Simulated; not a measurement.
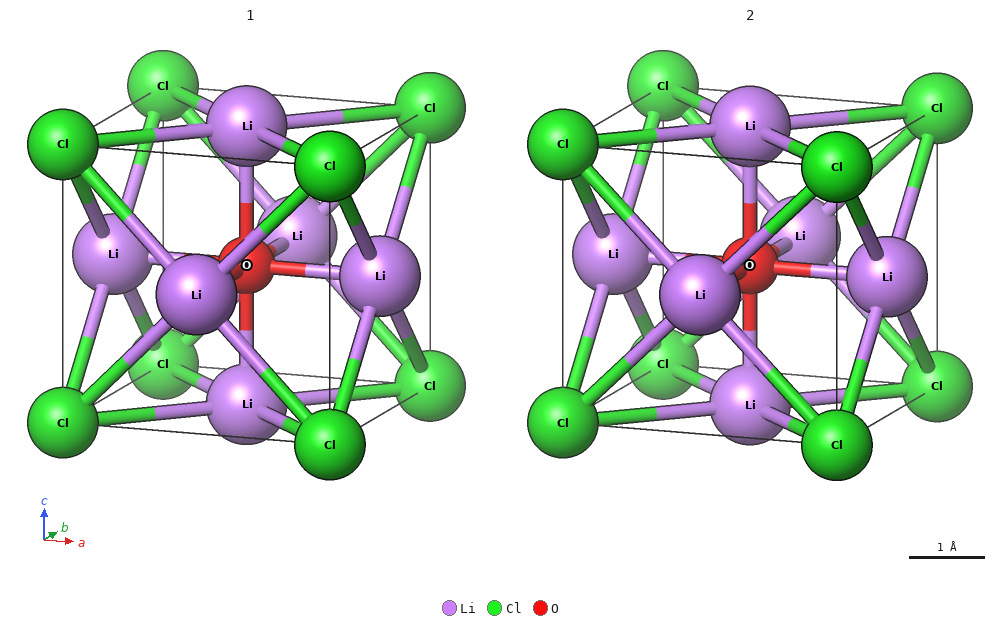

Two geometries of a crystal of Li3ClO (built on the database structure type) at its r2SCAN-relaxed geometry: one is the relaxed structure, the other was perturbed away from it. The picture is a ball-and-stick view of the cell of the calculation, seen slightly off an axis.

The calculation used DFT, r2SCAN, plane waves, PAW. Set-up: plane-wave cutoff 500 eV; k-point mesh 6 × 6 × 6; occupations fixed; no spin polarisation.

**Which is the distorted one, and what does the distortion cost?**

Structure 2 is the perturbed one. The cell is strained by +2.6 % along a and none across it (volume +2.6 %). The atoms were relaxed with r2SCAN under that strain, and this is a single point on that geometry. The energy rises by 2.3 meV per atom. The pressure goes from 0.0 to −1.3 GPa. The principal stresses (compression positive) are −2.4 GPa along a and −0.8 GPa across it. All forces vanish by symmetry. Among the bonded contacts that change: Li–O 1.924 → 1.924 to 1.975 Å, Cl–Li 2.722 → 2.722 to 2.758 Å. The space group (tolerance 0.01 Å) goes from Pm-3m (No. 221) to P4/mmm (No. 123).

Of two timed runs behind this (r2SCAN single point; inputs of 5 atoms), the shorter took 1.5 s of wall time and the longer 2.3 s, on 4 threads of Arm Neoverse V1. Launch command: `dft run input.yaml --threads 4 --pin off --max-ram 4608MiB --backend cpu --events-out ev --progress --plain --runs-dir out`. The hosts were shared with other jobs. The program was a development build.
